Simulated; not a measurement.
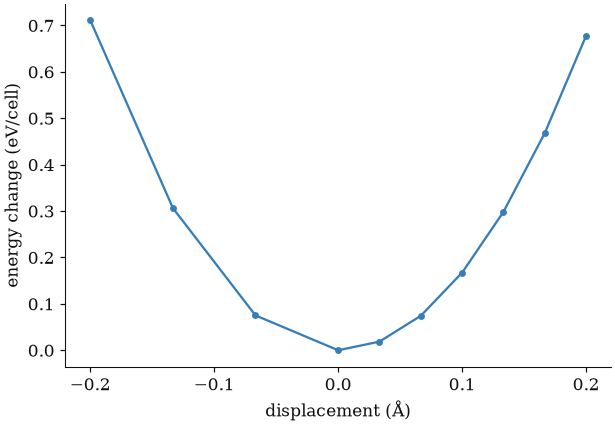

The plot gives the computed energy change against displacement for SiO₂, space group P4_2/mnm (No. 136).

Structure:
```yaml
crystal:
  lattice:
    - [4.18541, 0.00000, 0.00000]
    - [0.00000, 4.18541, 0.00000]
    - [0.00000, 0.00000, 2.66874]
  atoms:
    - { symbol: Si, position: [0.50000, 0.50000, 0.50000] }
    - { symbol: Si, position: [0.00000, 0.00000, 0.00000] }
    - { symbol: O, position: [0.69389, 0.69389, 0.00000] }
    - { symbol: O, position: [0.19389, 0.80611, 0.50000] }
    - { symbol: O, position: [0.30611, 0.30611, 0.00000] }
    - { symbol: O, position: [0.80611, 0.19389, 0.50000] }
```

Calculation: one atom of a crystal moved along a line, all else fixed, by plane-wave density functional theory with PAW datasets, free energies less that of the undisturbed cell; scalar-relativistic. Level: r2SCAN, no spin polarisation.

wave cutoff 500 eV; k mesh 6×6×8; occupations Gaussian; smearing width 0.05 eV; k shift (0, 0, 0) (mesh steps); start relaxed; moved atom 3; direction (−0.7071, −0.7071, 0) (Cartesian unit vector).

**Does the undistorted structure sit at the bottom of the curve?**

Yes: the energy rises on both sides of the starting structure, which is therefore a minimum along this path.

**What does the calculation give for the harmonic force constant k (E = k x²/2 near the start)?**

33.5 eV/Å².

The computed values:

```json
{"displacement (Å)": "-0.2000", "energy change (eV/cell)": "0.7115"}
{"displacement (Å)": "-0.1333", "energy change (eV/cell)": "0.3063"}
{"displacement (Å)": "-0.0667", "energy change (eV/cell)": "0.0751"}
{"displacement (Å)": "0.0000", "energy change (eV/cell)": "0.0000"}
{"displacement (Å)": "0.0333", "energy change (eV/cell)": "0.0186"}
{"displacement (Å)": "0.0667", "energy change (eV/cell)": "0.0744"}
{"displacement (Å)": "0.1000", "energy change (eV/cell)": "0.1674"}
{"displacement (Å)": "0.1333", "energy change (eV/cell)": "0.2983"}
{"displacement (Å)": "0.1667", "energy change (eV/cell)": "0.4685"}
{"displacement (Å)": "0.2000", "energy change (eV/cell)": "0.6780"}
```

Run times: 10 of the runs behind this (r2SCAN single point; inputs of 6 atoms) needed 4.7 to 9.7 s of wall time each (median 6.8 s), on 1 to 2 threads of Intel Xeon 6975P-C (Granite Rapids) or virtual AMD Turin (Zen 5). Launch command of the longest: `dft run input.yaml --threads 1 --pin off --max-ram 2560MiB --backend cpu --events-out ev --progress --plain --runs-dir out`. The hosts were shared, so the times are rough. The program was a development build.
